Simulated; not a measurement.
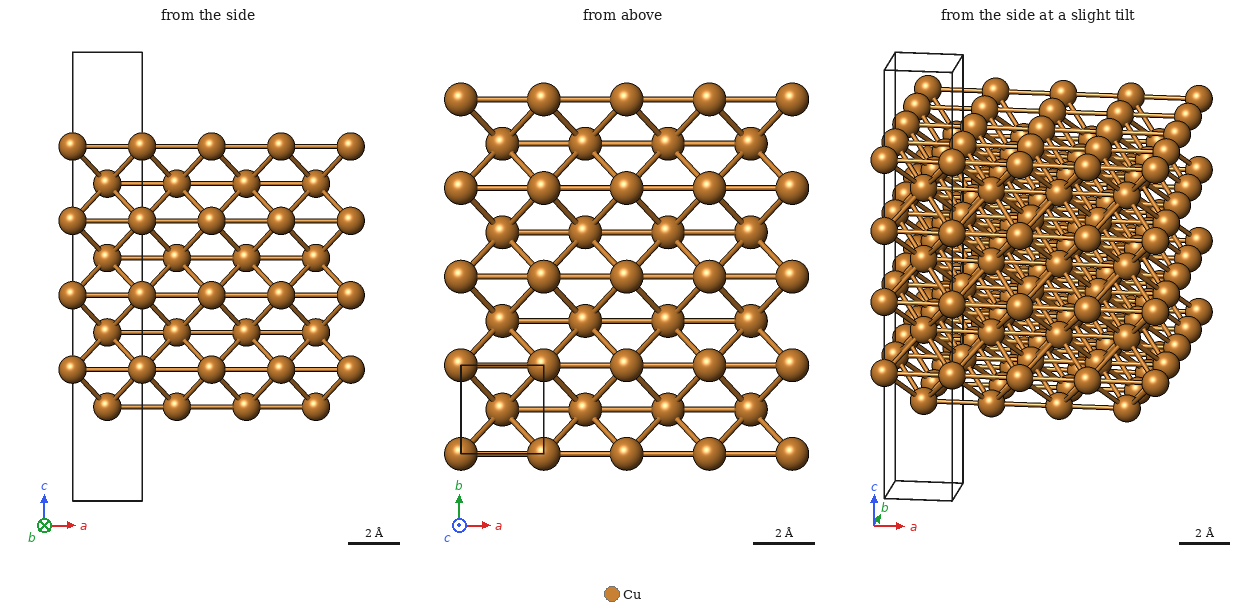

A ball-and-stick picture of a periodic slab, seen from the side, from above and from the side at a slight tilt. The surface normal points up in side views; the box is the simulation cell. 4×4 cells are drawn in the plane, with atoms at the edges repeated.

The cell holds 8 Cu.

Question: Estimate the thickness.

Answer: About 10 Å from the lowest to the highest atom, with about 7 Å of vacuum to the next image.

Question: Write the layer sequence, upper face first.

Answer: Eight planes: Cu / Cu / Cu / Cu / Cu / Cu / Cu / Cu.

Origin of the cell: a structure listed in the Materials Project. The crystal was then opened or pressed together across a cut. It went into a calculation with the program.

Time and hardware: the PBE single point behind this (8 atoms in its input) took 49 s of wall time on 2 threads of AMD EPYC 9R45 (Zen 5), with a peak memory of 2.8 GiB. The host was shared, and the program was a development build.
